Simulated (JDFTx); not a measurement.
## Run report: BaBrF, geometry relaxation (part 2 of 2)

The same run, continued: BaBrF (P4/nmm, 6 atoms in the cell); Kohn-Sham DFT of a periodic cell, PBEsol, PseudoDojo-SR-PBEsol-0.4.1-standard, no spin polarisation (JDFTx 1.7.0 (patched build)); cutoff 1142.88 eV, 3×3×2 k-mesh, fermi-dirac of 0.05 eV. The structure derives from an entry of the Crystallography Open Database.

Geometry of the input (Å; fractional positions):
```
4.5080  0.0000  0.0000
0.0000  4.5080  0.0000
0.0000  0.0000  7.4410
Ba 0.0000  0.5000  0.8089
Ba 0.5000  0.0000  0.1911
Br 0.0000  0.5000  0.3503
Br 0.5000  0.0000  0.6497
F  0.5000  0.5000  0.0000
F  0.0000  0.0000  0.0000
```

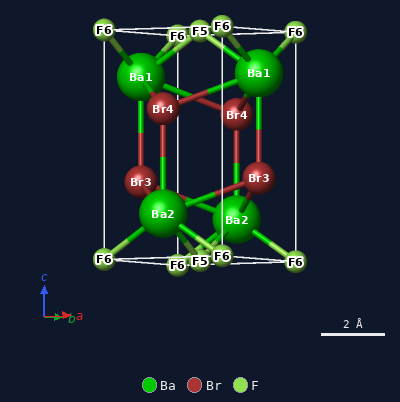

Fig. 1: The geometry at step 3 of the log (ball-and-stick view of the cell of the calculation, seen at an oblique angle; atoms are numbered from 1 in the order of the input).

## Log, continued
```
-------------------------------------
     Etot =     -127.0241579754267747
       TS =        0.0000000000000001
-------------------------------------
        F =     -127.0241579754267747

LatticeMinimize: Iter:   2  F: -127.024157975426775  |grad|_K:  1.778e-03  alpha:  1.000e+00  linmin: -7.348e-01

#--- Lowdin population analysis ---
# oxidation-state Ba +1.683 +1.683
# oxidation-state Br -0.671 -0.671
# oxidation-state F -0.779 -0.779

-------- Electronic minimization -----------
Will mix electronic density at each iteration.
	FillingsUpdate:  mu: +0.300000000  nElectrons: 48.000000
	FillingsUpdate:  mu: +0.300000000  nElectrons: 48.000000
SCF: Cycle:  0   F: -127.024150783637936   dF: -4.763e-05   |Residual|: 5.150e-03   |deigs|: 6.898e-05
	FillingsUpdate:  mu: +0.300000000  nElectrons: 48.000000
SCF: Cycle:  1   F: -127.024178508861411   dF: -2.773e-05   |Residual|: 1.340e-03   |deigs|: 4.621e-04
	FillingsUpdate:  mu: +0.300000000  nElectrons: 48.000000
SCF: Cycle:  2   F: -127.024188693030226   dF: -1.018e-05   |Residual|: 6.487e-04   |deigs|: 1.411e-04
	FillingsUpdate:  mu: +0.300000000  nElectrons: 48.000000
SCF: Cycle:  3   F: -127.024192054831190   dF: -3.362e-06   |Residual|: 4.367e-04   |deigs|: 2.069e-04
	FillingsUpdate:  mu: +0.300000000  nElectrons: 48.000000
SCF: Cycle:  4   F: -127.024192731540751   dF: -6.767e-07   |Residual|: 3.484e-04   |deigs|: 8.399e-05
	FillingsUpdate:  mu: +0.300000000  nElectrons: 48.000000
SCF: Cycle:  5   F: -127.024192835166815   dF: -1.036e-07   |Residual|: 8.592e-05   |deigs|: 3.647e-05
	FillingsUpdate:  mu: +0.300000000  nElectrons: 48.000000
SCF: Cycle:  6   F: -127.024192846062675   dF: -1.090e-08   |Residual|: 5.588e-05   |deigs|: 1.603e-05
	FillingsUpdate:  mu: +0.300000000  nElectrons: 48.000000
SCF: Cycle:  7   F: -127.024192849588758   dF: -3.526e-09   |Residual|: 1.604e-05   |deigs|: 9.100e-06
	FillingsUpdate:  mu: +0.300000000  nElectrons: 48.000000
SCF: Cycle:  8   F: -127.024192850133858   dF: -5.451e-10   |Residual|: 4.482e-06   |deigs|: 5.799e-06
	FillingsUpdate:  mu: +0.300000000  nElectrons: 48.000000
SCF: Cycle:  9   F: -127.024192850237199   dF: -1.033e-10   |Residual|: 1.953e-06   |deigs|: 5.874e-06
SCF: Converged (|Delta E|<1.000000e-09 for 2 iters).

Setting wave functions to eigenvectors of Hamiltonian
# Lattice vectors:
R =
[      8.44544            0            0  ]
[            0      8.44544            0  ]
[            0            0       13.966  ]
unit cell volume = 996.133

# Strain tensor in Cartesian coordinates:
[  -0.00862195            0            0  ]
[            0  -0.00862195            0  ]
[            0            0  -0.00678574  ]

# Stress tensor in Cartesian coordinates [Eh/a0^3]:
[ -2.28552e-06            0            0  ]
[            0 -2.28552e-06            0  ]
[            0            0 -3.95277e-06  ]

# Ionic positions in lattice coordinates:
ion Ba   0.000000000000000   0.500000000000000   0.808143827002636 1
ion Ba   0.500000000000000   0.000000000000000   0.191856172997364 1
ion Br   0.000000000000000   0.500000000000000   0.350926572368835 1
ion Br   0.500000000000000   0.000000000000000   0.649073427631166 1
ion F   0.500000000000000   0.500000000000000   0.000000000000000 1
ion F   0.000000000000000   0.000000000000000   0.000000000000000 1

# Forces in Cartesian coordinates:
force Ba   0.000000000000000  -0.000000000000000  -0.000313161470588 1
force Ba   0.000000000000000  -0.000000000000000   0.000313161470588 1
force Br   0.000000000000000   0.000000000000000   0.000325264687934 1
force Br   0.000000000000000   0.000000000000000  -0.000325264687934 1
force F   0.000000000000000   0.000000000000000   0.000000000000000 1
force F   0.000000000000000   0.000000000000000   0.000000000000000 1

# Energy components:
   Eewald =      -94.1428977010318704
       EH =       33.1482713962830857
     Eloc =     -102.0168691841931690
      Enl =        6.1678133395547636
      Exc =      -34.5696426358141551
 Exc_core =       10.2294406190054996
       KE =       54.1596913159586677
-------------------------------------
     Etot =     -127.0241928502371991
       TS =        0.0000000000000001
-------------------------------------
        F =     -127.0241928502371991

LatticeMinimize: Iter:   3  F: -127.024192850237199  |grad|_K:  8.142e-04  alpha:  1.000e+00  linmin:  4.201e-02

#--- Lowdin population analysis ---
# oxidation-state Ba +1.682 +1.682
# oxidation-state Br -0.671 -0.671
# oxidation-state F -0.778 -0.778

-------- Electronic minimization -----------
Will mix electronic density at each iteration.
	FillingsUpdate:  mu: +0.300000000  nElectrons: 48.000000
	FillingsUpdate:  mu: +0.300000000  nElectrons: 48.000000
SCF: Cycle:  0   F: -127.024198144276625   dF: -1.105e-05   |Residual|: 7.221e-04   |deigs|: 1.857e-05
	FillingsUpdate:  mu: +0.300000000  nElectrons: 48.000000
SCF: Cycle:  1   F: -127.024199328790488   dF: -1.185e-06   |Residual|: 3.780e-04   |deigs|: 5.005e-05
	FillingsUpdate:  mu: +0.300000000  nElectrons: 48.000000
SCF: Cycle:  2   F: -127.024199642893194   dF: -3.141e-07   |Residual|: 1.242e-04   |deigs|: 3.114e-05
	FillingsUpdate:  mu: +0.300000000  nElectrons: 48.000000
SCF: Cycle:  3   F: -127.024199694161837   dF: -5.127e-08   |Residual|: 7.037e-05   |deigs|: 7.377e-06
	FillingsUpdate:  mu: +0.300000000  nElectrons: 48.000000
SCF: Cycle:  4   F: -127.024199718982402   dF: -2.482e-08   |Residual|: 2.337e-05   |deigs|: 1.075e-05
	FillingsUpdate:  mu: +0.300000000  nElectrons: 48.000000
SCF: Cycle:  5   F: -127.024199725157814   dF: -6.175e-09   |Residual|: 1.454e-05   |deigs|: 7.316e-06
	FillingsUpdate:  mu: +0.300000000  nElectrons: 48.000000
SCF: Cycle:  6   F: -127.024199727128277   dF: -1.970e-09   |Residual|: 7.241e-06   |deigs|: 5.614e-06
	FillingsUpdate:  mu: +0.300000000  nElectrons: 48.000000
SCF: Cycle:  7   F: -127.024199727714119   dF: -5.858e-10   |Residual|: 2.887e-06   |deigs|: 5.338e-06
	FillingsUpdate:  mu: +0.300000000  nElectrons: 48.000000
SCF: Cycle:  8   F: -127.024199727925861   dF: -2.117e-10   |Residual|: 2.326e-06   |deigs|: 6.025e-06
SCF: Converged (|Delta E|<1.000000e-09 for 2 iters).

Setting wave functions to eigenvectors of Hamiltonian
# Lattice vectors:
R =
[      8.44731            0            0  ]
[            0      8.44731            0  ]
[            0            0      13.9767  ]
unit cell volume = 997.339

# Strain tensor in Cartesian coordinates:
[  -0.00840174            0            0  ]
[            0  -0.00840174            0  ]
[            0            0  -0.00602496  ]

# Stress tensor in Cartesian coordinates [Eh/a0^3]:
[     9.05e-07            0            0  ]
[            0     9.05e-07            0  ]
[            0            0 -1.62804e-06  ]

# Ionic positions in lattice coordinates:
ion Ba   0.000000000000000   0.500000000000000   0.807717052494952 1
ion Ba   0.500000000000000   0.000000000000000   0.192282947505048 1
ion Br   0.000000000000000   0.500000000000000   0.351587845646688 1
ion Br   0.500000000000000   0.000000000000000   0.648412154353312 1
ion F   0.500000000000000   0.500000000000000   0.000000000000000 1
ion F   0.000000000000000   0.000000000000000   0.000000000000000 1

# Forces in Cartesian coordinates:
force Ba  -0.000000000000000   0.000000000000000   0.000161290692511 1
force Ba  -0.000000000000000   0.000000000000000  -0.000161290692511 1
force Br   0.000000000000000  -0.000000000000000   0.000061404795150 1
force Br   0.000000000000000  -0.000000000000000  -0.000061404795150 1
force F   0.000000000000000   0.000000000000000   0.000000000000000 1
force F   0.000000000000000   0.000000000000000   0.000000000000000 1

# Energy components:
   Eewald =      -94.1958066938537399
       EH =       33.0763946107075881
     Eloc =     -101.8884309762745204
      Enl =        6.1680022934496854
      Exc =      -34.5676210015196901
 Exc_core =       10.2294405733418863
       KE =       54.1538214662229223
-------------------------------------
     Etot =     -127.0241997279258612
       TS =        0.0000000000000001
-------------------------------------
        F =     -127.0241997279258612

LatticeMinimize: Iter:   4  F: -127.024199727925861  |grad|_K:  3.188e-04  alpha:  1.000e+00  linmin: -1.675e-03

#--- Lowdin population analysis ---
# oxidation-state Ba +1.682 +1.682
# oxidation-state Br -0.671 -0.671
# oxidation-state F -0.778 -0.778

-------- Electronic minimization -----------
Will mix electronic density at each iteration.
	FillingsUpdate:  mu: +0.300000000  nElectrons: 48.000000
	FillingsUpdate:  mu: +0.300000000  nElectrons: 48.000000
SCF: Cycle:  0   F: -127.024199563634653   dF: +1.048e-07   |Residual|: 3.898e-04   |deigs|: 6.290e-06
	FillingsUpdate:  mu: +0.300000000  nElectrons: 48.000000
SCF: Cycle:  1   F: -127.024200206437683   dF: -6.428e-07   |Residual|: 2.259e-04   |deigs|: 2.650e-05
	FillingsUpdate:  mu: +0.300000000  nElectrons: 48.000000
[... 4 further cycles ...]
SCF: Cycle:  6   F: -127.024200719719374   dF: -6.488e-10   |Residual|: 7.655e-06   |deigs|: 3.205e-06
	FillingsUpdate:  mu: +0.300000000  nElectrons: 48.000000
SCF: Cycle:  7   F: -127.024200719792304   dF: -7.293e-11   |Residual|: 2.864e-06   |deigs|: 2.847e-06
SCF: Converged (|Delta E|<1.000000e-09 for 2 iters).

Setting wave functions to eigenvectors of Hamiltonian
# Lattice vectors:
R =
[      8.44705            0            0  ]
[            0      8.44705            0  ]
[            0            0      13.9817  ]
unit cell volume = 997.629

# Strain tensor in Cartesian coordinates:
[  -0.00843202            0            0  ]
[            0  -0.00843202            0  ]
[            0            0  -0.00567464  ]

# Stress tensor in Cartesian coordinates [Eh/a0^3]:
[  1.05249e-06            0            0  ]
[            0  1.05249e-06            0  ]
[            0            0 -1.20695e-06  ]

# Ionic positions in lattice coordinates:
ion Ba   0.000000000000000   0.500000000000000   0.807830304992702 1
ion Ba   0.500000000000000   0.000000000000000   0.192169695007298 1
ion Br   0.000000000000000   0.500000000000000   0.351677881599787 1
ion Br   0.500000000000000   0.000000000000000   0.648322118400213 1
ion F   0.500000000000000   0.500000000000000   0.000000000000000 1
ion F   0.000000000000000   0.000000000000000   0.000000000000000 1

# Forces in Cartesian coordinates:
force Ba   0.000000000000000  -0.000000000000000   0.000042346842102 1
force Ba   0.000000000000000  -0.000000000000000  -0.000042346842102 1
force Br  -0.000000000000000   0.000000000000000   0.000024038461949 1
force Br  -0.000000000000000  -0.000000000000000  -0.000024038461949 1
force F   0.000000000000000   0.000000000000000   0.000000000000000 1
force F  -0.000000000000000   0.000000000000000  -0.000000000000000 1

# Energy components:
   Eewald =      -94.1723567316428927
       EH =       33.0928539611138746
     Eloc =     -101.9281006848130176
      Enl =        6.1678644995103999
      Exc =      -34.5674156520298155
 Exc_core =       10.2294405672147146
       KE =       54.1535133208544508
-------------------------------------
     Etot =     -127.0242007197923044
       TS =        0.0000000000000001
-------------------------------------
        F =     -127.0242007197923044

LatticeMinimize: Iter:   5  F: -127.024200719792304  |grad|_K:  2.020e-04  alpha:  1.000e+00  linmin: -1.239e-01

#--- Lowdin population analysis ---
# oxidation-state Ba +1.682 +1.682
# oxidation-state Br -0.671 -0.671
# oxidation-state F -0.778 -0.778

-------- Electronic minimization -----------
Will mix electronic density at each iteration.
	FillingsUpdate:  mu: +0.300000000  nElectrons: 48.000000
	FillingsUpdate:  mu: +0.300000000  nElectrons: 48.000000
SCF: Cycle:  0   F: -127.024201145951878   dF: -1.701e-07   |Residual|: 2.357e-04   |deigs|: 2.382e-06
	FillingsUpdate:  mu: +0.300000000  nElectrons: 48.000000
SCF: Cycle:  1   F: -127.024201337268408   dF: -1.913e-07   |Residual|: 1.187e-04   |deigs|: 2.133e-05
	FillingsUpdate:  mu: +0.300000000  nElectrons: 48.000000
[... 3 further cycles ...]
SCF: Cycle:  5   F: -127.024201465152984   dF: -1.769e-10   |Residual|: 5.200e-06   |deigs|: 3.490e-06
	FillingsUpdate:  mu: +0.300000000  nElectrons: 48.000000
SCF: Cycle:  6   F: -127.024201465263843   dF: -1.109e-10   |Residual|: 3.886e-06   |deigs|: 1.781e-06
SCF: Converged (|Delta E|<1.000000e-09 for 2 iters).

Setting wave functions to eigenvectors of Hamiltonian
# Lattice vectors:
R =
[      8.44533            0            0  ]
[            0      8.44533            0  ]
[            0            0      13.9859  ]
unit cell volume = 997.525

# Strain tensor in Cartesian coordinates:
[  -0.00863477            0            0  ]
[            0  -0.00863477            0  ]
[            0            0  -0.00537226  ]

# Stress tensor in Cartesian coordinates [Eh/a0^3]:
[  6.60816e-07            0            0  ]
[            0  6.60816e-07            0  ]
[            0            0 -1.14656e-06  ]

# Ionic positions in lattice coordinates:
ion Ba   0.000000000000000   0.500000000000000   0.807863738740399 1
ion Ba   0.500000000000000   0.000000000000000   0.192136261259601 1
ion Br   0.000000000000000   0.500000000000000   0.351724617899015 1
ion Br   0.500000000000000   0.000000000000000   0.648275382100985 1
ion F   0.500000000000000   0.500000000000000  -0.000000000000000 1
ion F   0.000000000000000   0.000000000000000  -0.000000000000000 1

# Forces in Cartesian coordinates:
force Ba  -0.000000000000000   0.000000000000000  -0.000004898509270 1
force Ba  -0.000000000000000   0.000000000000000   0.000004898509270 1
force Br   0.000000000000000   0.000000000000000   0.000010744614675 1
force Br   0.000000000000000   0.000000000000000  -0.000010744614675 1
force F   0.000000000000000   0.000000000000000  -0.000000000000000 1
force F   0.000000000000000   0.000000000000000   0.000000000000000 1

# Energy components:
   Eewald =      -94.1673919480936519
       EH =       33.0991531702486839
     Eloc =     -101.9397145684354626
      Enl =        6.1678402608890650
      Exc =      -34.5675957424836398
 Exc_core =       10.2294405648502682
       KE =       54.1540667977608692
-------------------------------------
     Etot =     -127.0242014652638431
       TS =        0.0000000000000001
-------------------------------------
        F =     -127.0242014652638431

LatticeMinimize: Iter:   6  F: -127.024201465263843  |grad|_K:  1.475e-04  alpha:  1.000e+00  linmin: -3.507e-01
LatticeMinimize: Converged (|Delta F|<1.000000e-06 for 2 iters).

#--- Lowdin population analysis ---
# oxidation-state Ba +1.682 +1.682
# oxidation-state Br -0.671 -0.671
# oxidation-state F -0.778 -0.778

Dumping 'run.eigStats' ...
	eMin: -0.735293 at state 0 ( [ +0.000000 +0.000000 +0.000000 ] spin 0 )
	HOMO: +0.186460 at state 0 ( [ +0.000000 +0.000000 +0.000000 ] spin 0 )
	mu  : +0.300000
	LUMO: +0.358981 at state 0 ( [ +0.000000 +0.000000 +0.000000 ] spin 0 )
	eMax: +0.483348 at state 1 ( [ +0.000000 +0.000000 +0.500000 ] spin 0 )
	HOMO-LUMO gap: +0.172521
	Optical gap  : +0.172521 at state 0 ( [ +0.000000 +0.000000 +0.000000 ] spin 0 )
Done!
```

## Trajectory as extended XYZ (Å, eV, eV/Å), 7 frames, from step=0 to step=6
```
6
Lattice="4.5080 0.0000 0.0000 0.0000 4.5080 0.0000 0.0000 0.0000 7.4410" Properties=species:S:1:pos:R:3:forces:R:3 step=0 energy=-3456.49418
Ba    0.0000    2.2540    6.0190    0.0000   0.0000   0.0281
Ba    2.2540    0.0000    1.4220    0.0000   0.0000  -0.0281
Br    0.0000    2.2540    2.6066    0.0000   0.0000   0.0073
Br    2.2540    0.0000    4.8344    0.0000   0.0000  -0.0073
F     2.2540    2.2540    0.0000    0.0000   0.0000   0.0000
F     0.0000    0.0000    0.0000    0.0000   0.0000   0.0000
6
Lattice="4.5033 0.0000 0.0000 0.0000 4.5033 0.0000 0.0000 0.0000 7.4347" Properties=species:S:1:pos:R:3:forces:R:3 step=1 energy=-3456.49668
Ba    0.0000    2.2517    6.0148    0.0000   0.0000   0.0123
Ba    2.2517    0.0000    1.4199    0.0000   0.0000  -0.0123
Br    0.0000    2.2517    2.6046    0.0000   0.0000   0.0083
Br    2.2517    0.0000    4.8301    0.0000   0.0000  -0.0083
F     2.2517    2.2517    0.0000    0.0000   0.0000   0.0000
F     0.0000    0.0000    0.0000    0.0000   0.0000   0.0000
6
Lattice="4.4803 0.0000 0.0000 0.0000 4.4803 0.0000 0.0000 0.0000 7.4040" Properties=species:S:1:pos:R:3:forces:R:3 step=2 energy=-3456.50343
Ba    0.0000    2.2401    5.9918    0.0000   0.0000  -0.0513
Ba    2.2401    0.0000    1.4122    0.0000   0.0000   0.0513
Br    0.0000    2.2401    2.5954    0.0000   0.0000   0.0143
Br    2.2401    0.0000    4.8087    0.0000   0.0000  -0.0143
F     2.2401    2.2401    0.0000    0.0000   0.0000   0.0000
F     0.0000    0.0000    0.0000    0.0000   0.0000   0.0000
6
Lattice="4.4691 0.0000 0.0000 0.0000 4.4691 0.0000 0.0000 0.0000 7.3905" Properties=species:S:1:pos:R:3:forces:R:3 step=3 energy=-3456.50437
Ba    0.0000    2.2346    5.9726    0.0000   0.0000  -0.0161
Ba    2.2346    0.0000    1.4179    0.0000   0.0000   0.0161
Br    0.0000    2.2346    2.5935    0.0000   0.0000   0.0167
Br    2.2346    0.0000    4.7970    0.0000   0.0000  -0.0167
F     2.2346    2.2346    0.0000    0.0000   0.0000   0.0000
F     0.0000    0.0000    0.0000    0.0000   0.0000   0.0000
6
Lattice="4.4701 0.0000 0.0000 0.0000 4.4701 0.0000 0.0000 0.0000 7.3962" Properties=species:S:1:pos:R:3:forces:R:3 step=4 energy=-3456.50456
Ba    0.0000    2.2351    5.9740    0.0000   0.0000   0.0083
Ba    2.2351    0.0000    1.4222    0.0000   0.0000  -0.0083
Br    0.0000    2.2351    2.6004    0.0000   0.0000   0.0032
Br    2.2351    0.0000    4.7958    0.0000   0.0000  -0.0032
F     2.2351    2.2351    0.0000    0.0000   0.0000   0.0000
F     0.0000    0.0000    0.0000    0.0000   0.0000   0.0000
6
Lattice="4.4700 0.0000 0.0000 0.0000 4.4700 0.0000 0.0000 0.0000 7.3988" Properties=species:S:1:pos:R:3:forces:R:3 step=5 energy=-3456.50459
Ba    0.0000    2.2350    5.9770    0.0000   0.0000   0.0022
Ba    2.2350    0.0000    1.4218    0.0000   0.0000  -0.0022
Br    0.0000    2.2350    2.6020    0.0000   0.0000   0.0012
Br    2.2350    0.0000    4.7968    0.0000   0.0000  -0.0012
F     2.2350    2.2350    0.0000    0.0000   0.0000   0.0000
F     0.0000    0.0000    0.0000    0.0000   0.0000   0.0000
6
Lattice="4.4691 0.0000 0.0000 0.0000 4.4691 0.0000 0.0000 0.0000 7.4010" Properties=species:S:1:pos:R:3:forces:R:3 step=6 energy=-3456.50461
Ba    0.0000    2.2345    5.9790    0.0000   0.0000  -0.0003
Ba    2.2345    0.0000    1.4220    0.0000   0.0000   0.0003
Br    0.0000    2.2345    2.6031    0.0000   0.0000   0.0006
Br    2.2345    0.0000    4.7979    0.0000   0.0000  -0.0006
F     2.2345    2.2345    0.0000    0.0000   0.0000   0.0000
F     0.0000    0.0000    0.0000    0.0000   0.0000   0.0000
```

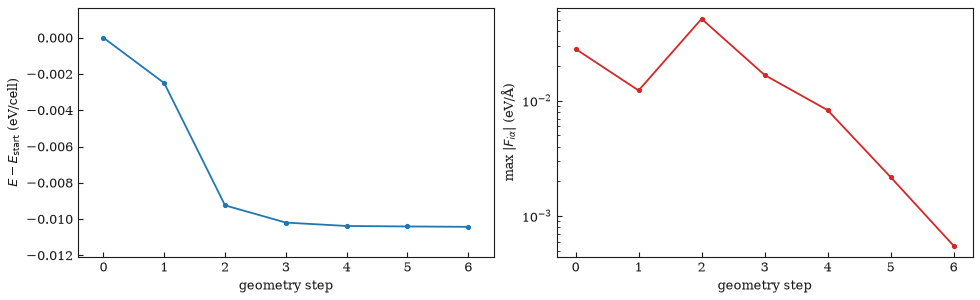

Fig. 2: Progress of the relaxation, step by step (steps are counted from 0).

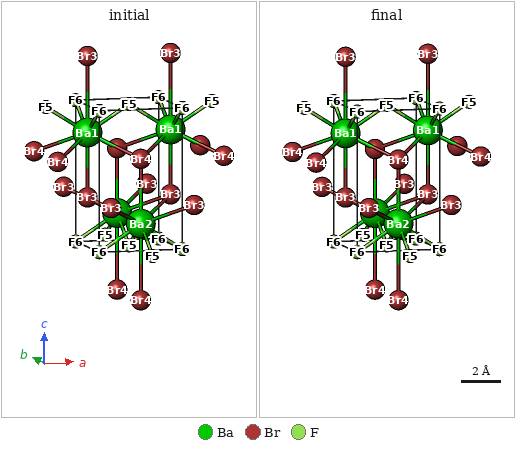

Fig. 3: Before (left) and after (right) the relaxation, at one scale (ball-and-stick view of the cell of the calculation, with bonded neighbours outside it, seen slightly off an axis). The largest moves relative to the cell, 0.011 Å, are those of Br3 and Br4. By element the largest moves are Br 0.011 Å, Ba 0.008 Å. F stays in place. The drawn cell changes as follows: a = b 4.508 → 4.469 Å (−0.9 %), c 7.441 → 7.401 Å (−0.5 %); the volume changes by −2.2 %. Among the contacts that change: Ba1–Br3 3.412 → 3.376 Å, Ba1–Br4 3.401 → 3.374 Å, Ba1–F5 2.665 → 2.649 Å. The space group stays P4/nmm (No. 129). After 6 geometry steps the energy has fallen by 10.4 meV per cell of the calculation. The largest force component goes from 0.028 to 0.00055 eV/Å. (Atoms are counted from 1 in the order of the input.)

Command: `jdftx -c 2 -i BaBrF.in -o BaBrF.out`.
